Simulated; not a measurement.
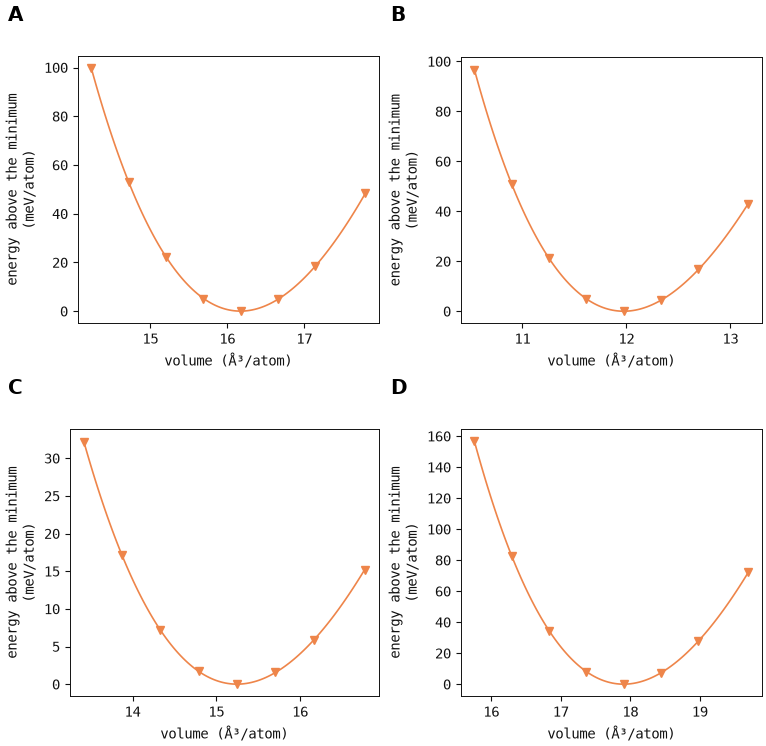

Each panel shows the energy above the minimum against volume for one of these solids: Cu, P6_3/mmc (No. 194); Li₃Ga₂, R-3m (No. 166); TiAl, Pm-3m (No. 221); YRh₂, Fd-3m (No. 227).

Calculation: third-order Birch-Murnaghan fit to density functional energies at scaled volumes of the given relaxed cell, shape and atoms relaxed at each volume (as far as symmetry leaves them free); energies count from the fitted minimum; plane waves with PAW datasets, Γ-centred k mesh. Level: PBE, no spin polarisation.

Question: Match the panels to the solids.

Answer: A is TiAl (energy above the minimum from 0.0 meV/atom to 99.7 meV/atom, V0 16.17 Å³/atom, B0 112 GPa); B is Cu (energy above the minimum from 0.0 meV/atom to 96.7 meV/atom, V0 11.97 Å³/atom, B0 139 GPa); C is Li₃Ga₂ (energy above the minimum from 0.0 meV/atom to 32.2 meV/atom, V0 15.25 Å³/atom, B0 37.7 GPa); D is YRh₂ (energy above the minimum from 0.0 meV/atom to 156.7 meV/atom, V0 17.9 Å³/atom, B0 154 GPa).

Run times: 32 of the runs behind this (inputs of 2 to 6 atoms) took 2.5 to 85 s of wall time each (median 12 s), on one thread of Arm Neoverse V1 or Arm Neoverse V2. The hosts were shared, and the program was a development build.
